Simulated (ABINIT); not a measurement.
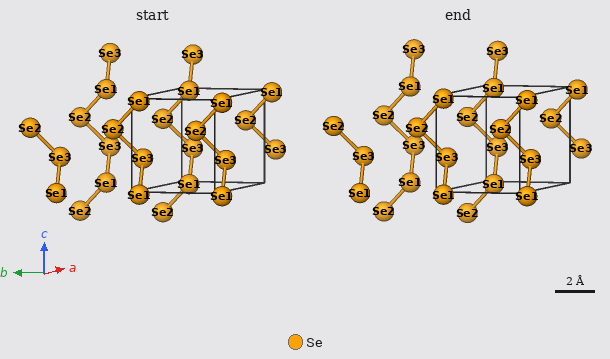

The structure of a crystal of Se (set up in P3_121) before (left) and after (right) a relaxation, at one scale.

A ball-and-stick model of the cell of the calculation, repeated 1 × 2 × 1 with one cell outlined, seen from a free direction.

The run lets cell and atoms move.

Level of theory: Kohn-Sham DFT of a periodic cell, PBE, PseudoDojo NC SR PBE v0.4.1 standard (ABINIT).

Input file:
```
# Pseudopotentials
pp_dirpath "./"
pseudos "Se.upf"

# Structure
acell 8.2509222053 8.2509222053 9.3609473309
rprim
     1.0000000000     0.0000000000     0.0000000000
    -0.5000000000     0.8660254038     0.0000000000
     0.0000000000     0.0000000000     1.0000000000
ntypat 1
znucl 34
natom 3
typat 1 1 1
chkprim 0
chksymtnons 0
tolsym 1.0e-6
xred
   0.7746000000   0.7746000000            0.0
            0.0   0.2254000000            2/3
   0.2254000000            0.0            1/3

# Plane-wave basis
ecut 43.0
ecutsm 0.5

# k points
kptopt 1
ngkpt 5 5 4
nshiftk 1
shiftk 0.0 0.0 0.0

# Exchange and correlation
ixc 11

# Bands and occupations
nband 29
occopt 3
tsmear 0.00183747

# SCF cycle
nstep 80
tolvrs 1.0e-12

# Output
iomode 3
prteig 0
prtebands 0
prtwf 0
prtden 0

# Relaxation
ionmov 2
optcell 2
ntime 50
tolmxf 2.0e-5
dilatmx 1.08
```

Launched with:
```bash
abinit run.abi > log 2>&1
```

### Describe what moved and what it gained.

The run was cut off at its time limit before it had confirmed the relaxation, so the last structure need not be the relaxed one. Over 6 geometry steps the energy falls by 36.5 meV per cell of the calculation. Largest force component: 0.43 eV/Å at the start, 0.051 eV/Å at the end. Pressure: 2.83 GPa at the start and −0.13 GPa at the end. The atoms keep their places relative to the cell (all moves are under 0.005 Å). The volume changes by +4.8 %, with a = b 4.366 → 4.407 Å (+0.9 %), c 4.954 → 5.093 Å (+2.8 %). Near-neighbour distances that change, for instance: Se1–Se2 2.373 → 2.417 Å. The space group stays P3_121 (No. 152). The run took 25 min on 1 thread of Arm Neoverse V1, with other jobs on the host, peak memory 0.18 GiB.
